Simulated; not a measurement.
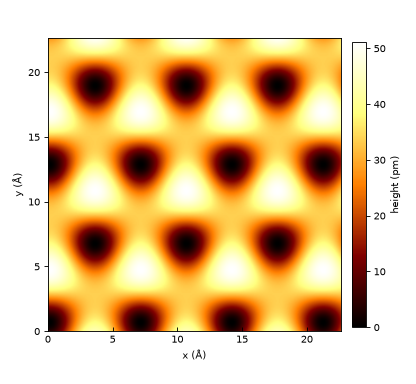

Simulated STM image (constant-current image at a set point of 3.2 × 10⁻⁴ e/Å³, sample bias +1.00 V).

Model: Tersoff–Hamann, s-wave tip, no tip–sample forces. Bias windows are sharp sums over the levels of the k mesh.

**What is the lattice of this pattern?**

The pattern repeats on a hexagonal lattice with shortest vectors of 7.1 Å at 60° (or 120°), a cell of 43.3 Å².

The surface:

Ba(111) (Im-3m bulk, 8 atomic planes (those closer than 0.6 Å count as one), 10 Å). The brightest spots lie over the top Ba atoms; the darkest points are over the sites above the Ba atoms 2.8 Å below the top plane.

Computed with DFT PBE, scalar-relativistic, plane waves, PAW. Cutoff 420 eV, 12 × 12 k-points, Gaussian smearing 0.1 eV, dipole correction. The slab is a cut without reconstruction beyond its cell, at the source's lattice constants, with its lower half held fixed and the rest relaxed. No spin polarisation. The run warns that the functional's potential is rough in the thin density of the vacuum, where the tip is; weak contrasts and barriers may feel it.

Timing: of two timed runs behind this (inputs of 8 atoms), the shorter took 2.6 min of wall time and the longer 5.6 min, on one thread of Intel Xeon Platinum 8375C (Ice Lake). Among them: PBE relaxation, 2.6 min. The hosts were shared, so the times are rough. The program was a development build.
